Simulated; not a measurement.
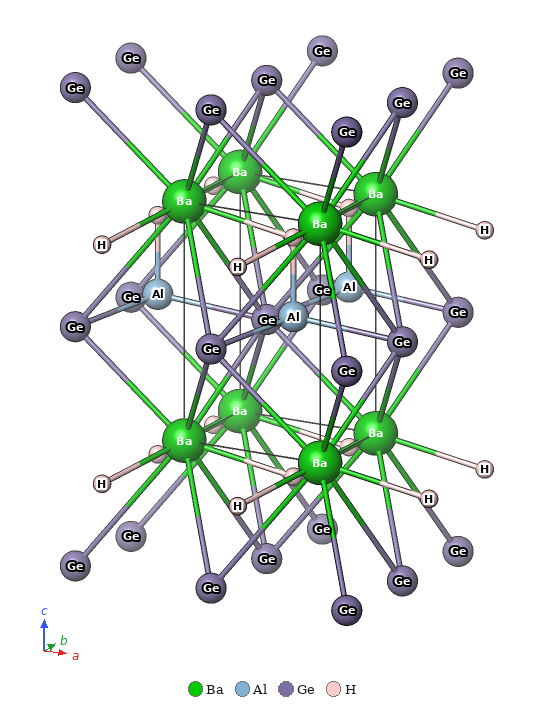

Figure: ball-and-stick view slightly off an axis. The lines enclose the conventional unit cell; boundary atoms appear with their images. Bonds that leave the box are completed with the atoms at their other ends.

BaAlGeH, space group P3m1 (No. 156), a = 4.45 Å, b = 4.45 Å, c = 5.48 Å, α = 90.00°, β = 90.00°, γ = 120.00°.

The calculation used an electronic-structure code, DFT r2SCAN, scalar-relativistic, plane waves, PAW, with plane waves to 500 eV, the zone sampled with 6×6×6 points, Gaussian smearing of 0.05 eV, no spin polarisation.

> Is it conducting or gapped at this level?

A semiconductor at this level, with a gap of 1.04 eV on the k-mesh (the true edges may lie between mesh points, so the gap can be somewhat smaller).

> Under what pressure is the structure?

The computed pressure is -4.0 GPa (stretched: it would shrink).

Provenance: a measured structure from the Crystallography Open Database. The cell was then strained or its atoms displaced on purpose. It was run through an electronic-structure code as a DFT input.

Time and hardware: the r2SCAN single point behind this (4 atoms in its input) took 19 s (wall time) on one thread of Arm Neoverse V1, with a peak memory of 0.53 GiB. The host was shared with other jobs. The program was a development build.
